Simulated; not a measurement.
# ZnSnAs2 (I-42d): settings compared

One crystal, ZnSnAs2, is run at these levels: PBE, LDA, PBEsol, r2SCAN; tasks: band structure.

Program: an electronic-structure code. These are calculated values, not measurements. Logs are shortened: lines on timing, memory, paths and dates and some standing lists are left out, and cuts for length are marked.

**Measured values to compare with.**

A printed reference work, data compilation, original work of 1971 reports, for a bulk crystal of ZnSnAs2 at 300 K: band gap 0.745 eV (direct).

How close the calculation comes is told below.

## (1) Starting point

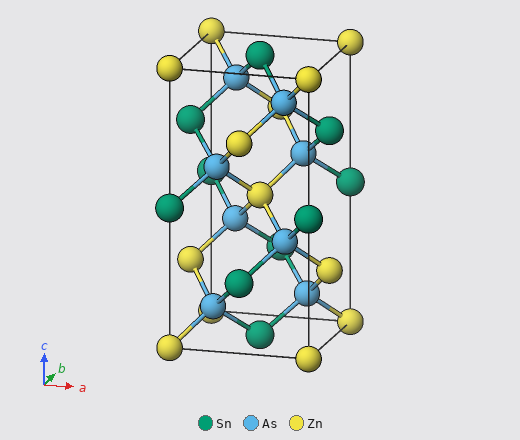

The structure, seen slightly off an axis (tin teal, arsenic blue, zinc yellow).

## (2) Band structure, PBE

input.yaml reads:

```yaml
crystal:
  lattice:
    - [-2.9255, 2.9255, 5.851]
    - [2.9255, -2.9255, 5.851]
    - [2.9255, 2.9255, -5.851]
  atoms:
    - { symbol: Sn, position: [0.25, 0.75, 0.5] }
    - { symbol: Sn, position: [0.5, 0.5, 0.0] }
    - { symbol: As, position: [0.112, 0.625, 0.987] }
    - { symbol: As, position: [0.875, 0.888, 0.513] }
    - { symbol: As, position: [0.638, 0.125, 0.013] }
    - { symbol: As, position: [0.375, 0.362, 0.487] }
    - { symbol: Zn, position: [0.75, 0.25, 0.5] }
    - { symbol: Zn, position: [0.0, 0.0, 0.0] }
kpoints:
  mp_grid: { grid: [7, 7, 7] }
  band_path:
    path:
      - [0.0, 0.0, 0.0]
      - [0.5, -0.5, 0.0]
      - [0.5, -0.5, 0.125]
      - [0.3125, -0.3125, 0.3125]
      - [0.0, 0.0, 0.0]
      - [0.5, 0.5, -0.5]
      - [0.6875, 0.3125, -0.3125]
      - [0.5, 0.0, 0.0]
    npoints: 6
scf:
  occupations: { method: fermi_dirac, width: 0.05 }
hamiltonian:
  xc: pbe
  pseudopotentials: { kind: all_electron, lapw: { basis_error: 0.002 } }
output:
  forces: true
  stress: true
  eigenvalues: true
```

Potentials or basis: all-electron LAPW, scalar-relativistic.

Command:

```bash
> dft run input.yaml --threads 4 --pin off --max-ram 12288MiB --backend cpu --events-out ev --progress --plain --runs-dir out
```

What it wrote:

```text
Warning: RAYON_NUM_THREADS=4 ignored (pool sized by the plan → 4); use --threads N
LAPW: plane waves up to 8.577 Å⁻¹, error target 2.0e-3 eV per atom; small_component_spin mean_spin; Zn in spheres of 1.260 Å, 20 of its electrons in bands, Dirac shells []; As in spheres of 1.230 Å, 23 of its electrons in bands, Dirac shells []; Sn in spheres of 1.309 Å, 22 of its electrons in bands, Dirac shells [] (how accurate: hamiltonian.pseudopotentials.lapw.basis_error, Limitations)
Engine: dft, aarch64-unknown-linux-gnu
Pseudopotentials: kind: all_electron
Pseudopotential: Sn, LAPW, valence charge 22, lapw/all_electron/scalar/gaussian/Sn, Koelling and Harmon's equation, gaussian nucleus
Pseudopotential: As, LAPW, valence charge 23, lapw/all_electron/scalar/gaussian/As, Koelling and Harmon's equation, gaussian nucleus
Pseudopotential: Zn, LAPW, valence charge 20, lapw/all_electron/scalar/gaussian/Zn, Koelling and Harmon's equation, gaussian nucleus
[... 61 lines left out ...]
        3.515694      -0.000000       0.000000
       -0.000000       3.515694      -0.000000
        0.000000      -0.000000       3.296236
  P = ⅓ Tr σ = 3.4425 GPa (34.425 kbar)
--- Band table (eV; the first three rows and the last of 40) ---
  k-point 0: bands = ["-175.1366", "-175.1366", "-175.1366", "-175.1366", "-119.9512", "-119.9512", "-118.5534", "-118.5534", "-118.5534", "-118.5534", "-118.5173", "-118.5173", "-118.5173", "-118.5173", "-118.4545", "-118.4545", "-118.4545", "-118.4545", "-116.0925", "-116.0925", "-75.7416", "-75.7416", "-75.7415", "-75.7415", "-75.7384", "-75.7384", "-70.2578", "-70.2578", "-70.2511", "-70.2511", "-70.2511", "-70.2511", "-25.5991", "-25.5990", "-25.5984", "-25.5984", "-25.5959", "-25.5955", "-25.5955", "-25.5955", "-25.5387", "-25.5383", "-25.5381", "-25.5381", "-25.5164", "-25.5160", "-25.5153", "-25.5153", "-25.5037", "-25.5036", "-25.5036", "-25.5036", "-12.0409", "-12.0393", "-12.0393", "-12.0222", "-12.0114", "-12.0114", "-11.9804", "-11.9745", "-11.9744", "-11.9673", "-2.8905", "-0.8540", "-0.8392", "-0.8392", "1.7086", "2.7959", "2.8049", "2.8049", "2.8889", "2.8944", "2.9356", "2.9891", "3.0437", "3.0495", "3.0495", "3.2989", "4.7440", "6.1029", "6.1029", "6.2577", "6.3352", "7.2733", "7.2733", "9.6593", "9.6593", "9.6823", "9.7107", "10.9812", "11.3162", "12.8940", "12.8940", "13.0824", "14.0571", "14.0571", "14.1874", "14.1884", "15.0587", "15.0587", "15.5917", "15.7695", "17.2038", "19.3067", "19.3067", "19.3702"]
  k-point 1: bands = ["-175.1366", "-175.1366", "-175.1366", "-175.1366", "-119.9512", "-119.9512", "-118.5534", "-118.5534", "-118.5534", "-118.5534", "-118.5173", "-118.5173", "-118.5173", "-118.5173", "-118.4545", "-118.4545", "-118.4545", "-118.4545", "-116.0925", "-116.0925", "-75.7416", "-75.7416", "-75.7415", "-75.7415", "-75.7384", "-75.7384", "-70.2578", "-70.2578", "-70.2511", "-70.2511", "-70.2511", "-70.2511", "-25.5990", "-25.5989", "-25.5984", "-25.5984", "-25.5959", "-25.5956", "-25.5955", "-25.5955", "-25.5386", "-25.5383", "-25.5382", "-25.5382", "-25.5163", "-25.5159", "-25.5154", "-25.5154", "-25.5037", "-25.5037", "-25.5036", "-25.5036", "-12.0414", "-12.0392", "-12.0373", "-12.0225", "-12.0126", "-12.0125", "-11.9798", "-11.9746", "-11.9740", "-11.9675", "-2.7689", "-0.9924", "-0.9510", "-0.8517", "1.8428", "2.7011", "2.7988", "2.8048", "2.8967", "2.9251", "2.9306", "2.9378", "2.9853", "3.0559", "3.0672", "3.4508", "4.7379", "5.9878", "5.9995", "6.4290", "6.7518", "7.2797", "7.4941", "8.0385", "9.2105", "9.5867", "10.9213", "11.2277", "12.1807", "12.8358", "12.8559", "13.3406", "13.6560", "13.7487", "13.9193", "14.4132", "15.2781", "15.5153", "16.5419", "16.6822", "17.9269", "18.0642", "18.2391", "18.3413"]
  k-point 2: bands = ["-175.1366", "-175.1366", "-175.1366", "-175.1366", "-119.9512", "-119.9512", "-118.5534", "-118.5534", "-118.5534", "-118.5534", "-118.5173", "-118.5173", "-118.5173", "-118.5173", "-118.4545", "-118.4545", "-118.4545", "-118.4545", "-116.0925", "-116.0925", "-75.7415", "-75.7415", "-75.7415", "-75.7415", "-75.7384", "-75.7384", "-70.2578", "-70.2578", "-70.2511", "-70.2511", "-70.2511", "-70.2511", "-25.5989", "-25.5988", "-25.5986", "-25.5985", "-25.5959", "-25.5957", "-25.5955", "-25.5955", "-25.5385", "-25.5383", "-25.5383", "-25.5382", "-25.5161", "-25.5158", "-25.5156", "-25.5155", "-25.5038", "-25.5037", "-25.5036", "-25.5036", "-12.0413", "-12.0390", "-12.0333", "-12.0229", "-12.0157", "-12.0150", "-11.9782", "-11.9748", "-11.9728", "-11.9683", "-2.4310", "-1.3009", "-1.1615", "-0.9109", "2.1222", "2.5842", "2.8029", "2.8034", "2.9002", "2.9137", "2.9213", "2.9454", "2.9499", "3.0068", "3.0867", "3.4140", "4.5721", "5.7747", "6.3055", "6.7533", "6.9911", "7.2859", "7.9209", "8.0569", "8.3453", "9.3525", "11.3894", "11.4107", "12.2288", "12.5622", "13.2127", "13.5012", "13.7095", "13.9966", "14.5758", "14.6780", "15.5948", "15.7544", "16.7111", "16.9456", "17.0020", "17.3220", "17.3964", "17.5507"]
  k-point 39: bands = ["-175.1366", "-175.1366", "-175.1366", "-175.1366", "-119.9512", "-119.9512", "-118.5534", "-118.5534", "-118.5534", "-118.5534", "-118.5173", "-118.5173", "-118.5173", "-118.5173", "-118.4545", "-118.4545", "-118.4545", "-118.4545", "-116.0925", "-116.0925", "-75.7416", "-75.7416", "-75.7415", "-75.7415", "-75.7384", "-75.7384", "-70.2578", "-70.2578", "-70.2511", "-70.2511", "-70.2511", "-70.2511", "-25.5990", "-25.5990", "-25.5984", "-25.5984", "-25.5957", "-25.5957", "-25.5956", "-25.5955", "-25.5385", "-25.5385", "-25.5382", "-25.5381", "-25.5162", "-25.5162", "-25.5153", "-25.5153", "-25.5037", "-25.5036", "-25.5036", "-25.5036", "-12.0438", "-12.0430", "-12.0315", "-12.0311", "-12.0082", "-12.0068", "-11.9803", "-11.9800", "-11.9682", "-11.9679", "-2.0887", "-2.0704", "-0.9962", "-0.8584", "2.3960", "2.4059", "2.8222", "2.8308", "2.8418", "2.8769", "2.9325", "2.9661", "2.9677", "2.9899", "3.2351", "3.5027", "5.8638", "5.8770", "6.6002", "6.7733", "6.9282", "7.1525", "7.7236", "8.1402", "8.1437", "8.4538", "10.9168", "11.2977", "11.3441", "11.3485", "12.1710", "12.2064", "12.9180", "12.9679", "15.1078", "15.3477", "15.6329", "15.9906", "17.1439", "17.3074", "18.4817", "18.6633", "18.7580", "19.0145"]
```

bands.tsv:

```text
[... 57 lines left out ...]
```

It took 3.1 min on 4 threads of Arm Neoverse V2, shared host; peak memory 1.7 GiB.

Results:

- Free energy: -680021.9595 eV
- Pressure: 3.4 GPa
- Largest force: 0.687 eV/Å
- Band gap along the path: none (metal or under the smearing width)

Forces on the atoms (eV/Å):
```
Sn   0.000  0.000  0.000
Sn   0.000  0.000  0.000
As   0.000 -0.687  0.000
As   0.687  0.000  0.000
As   0.000  0.687  0.000
As  -0.687  0.000  0.000
Zn   0.000  0.000  0.000
Zn   0.000  0.000  0.000
```

Levels at the corners of the path, in eV from the Fermi level:
```tsv
point	band 84	band 85	band 86	band 87	band 88	band 89	band 90	band 91	band 92	band 93
Γ	-2.48	-2.48	-0.10	-0.10	-0.07	-0.05	1.22	1.56	3.14	3.14
X	-1.66	-1.16	-1.16	-0.87	-0.87	0.67	0.67	2.48	2.48	4.04
Y	-2.03	-1.30	-1.30	-1.16	-1.16	1.06	1.06	3.13	3.13	3.43
S	-2.89	-2.23	-1.96	-1.20	-0.98	1.40	2.08	2.26	2.87	3.58
Γ	-2.48	-2.48	-0.10	-0.10	-0.07	-0.05	1.22	1.56	3.14	3.14
Z	-2.68	-1.79	-1.79	-1.40	-1.40	1.22	1.22	1.28	1.28	2.11
S1	-2.89	-2.23	-1.96	-1.20	-0.98	1.40	2.08	2.26	2.87	3.58
N	-2.44	-2.41	-1.90	-1.51	-1.06	2.18	2.37	2.55	3.43	3.43
```

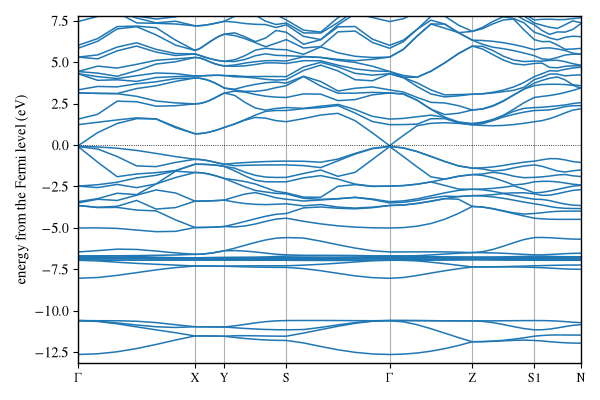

Bands along the path. Deeper bands lie below the picture.

Caveat: spin-orbit coupling is left out, which moves the levels of the heavy elements.

## (3) Band structure, LDA

Edit input.yaml of step 2 so:

```diff
@@ -30,3 +30,3 @@
 hamiltonian:
-  xc: pbe
+  xc: lda
   pseudopotentials: { kind: all_electron, lapw: { basis_error: 0.002 } }
```

Potentials or basis: all-electron LAPW, scalar-relativistic.

Command:

```bash
> dft run input.yaml --threads 4 --pin off --max-ram 12288MiB --backend cpu --events-out ev --progress --plain --runs-dir out
```

It took 2.8 min on 4 threads of Arm Neoverse V2, shared host; peak memory 1.7 GiB.

The run converged. Its results:

```yaml
Free_energy: -679257.9096 eV
Pressure: -1.3 GPa
Largest_force: 0.681 eV/Å
Band_gap_along_the_path: none (metal or under the smearing width)
```

Forces on the atoms (eV/Å):
```
Sn   0.000  0.000  0.000
Sn   0.000  0.000  0.000
As   0.000 -0.681  0.000
As   0.681  0.000  0.000
As   0.000  0.681  0.000
As  -0.681  0.000  0.000
Zn   0.000  0.000  0.000
Zn   0.000  0.000  0.000
```

Stress tensor (GPa, compression positive):
```
-1.26  0.00  0.00
 0.00 -1.26  0.00
 0.00  0.00 -1.47
```

Levels at the corners of the path, in eV from the Fermi level:
| point | band 84 | band 85 | band 86 | band 87 | band 88 | band 89 | band 90 | band 91 | band 92 | band 93 |
| --- | --- | --- | --- | --- | --- | --- | --- | --- | --- | --- |
| Γ | -2.48 | -2.48 | -0.24 | -0.08 | -0.08 | -0.05 | 1.13 | 1.47 | 3.09 | 3.09 |
| X | -1.65 | -1.15 | -1.15 | -0.86 | -0.86 | 0.55 | 0.55 | 2.38 | 2.38 | 4.00 |
| Y | -2.03 | -1.30 | -1.30 | -1.16 | -1.16 | 0.95 | 0.95 | 3.05 | 3.05 | 3.37 |
| S | -2.90 | -2.22 | -1.95 | -1.20 | -0.97 | 1.32 | 1.99 | 2.17 | 2.79 | 3.49 |
| Γ | -2.48 | -2.48 | -0.24 | -0.08 | -0.08 | -0.05 | 1.13 | 1.47 | 3.09 | 3.09 |
| Z | -2.68 | -1.78 | -1.78 | -1.39 | -1.39 | 1.13 | 1.13 | 1.20 | 1.20 | 2.02 |
| S1 | -2.90 | -2.22 | -1.95 | -1.20 | -0.97 | 1.32 | 1.99 | 2.17 | 2.79 | 3.49 |
| N | -2.45 | -2.42 | -1.91 | -1.50 | -1.05 | 2.10 | 2.30 | 2.48 | 3.33 | 3.34 |

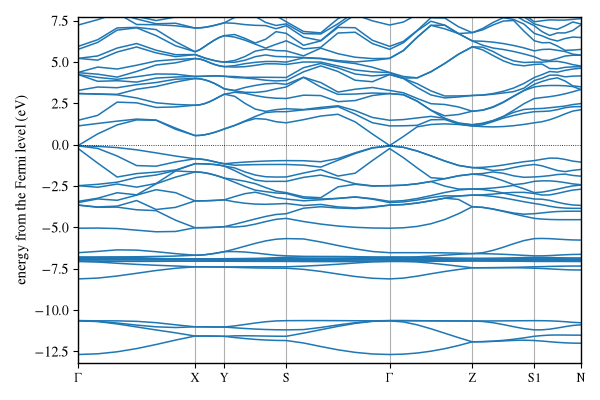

Bands along the path. Deeper bands lie below the picture.

Caveat: spin-orbit coupling is left out, which moves the levels of the heavy elements.

(Continued in part 2 of 2.)
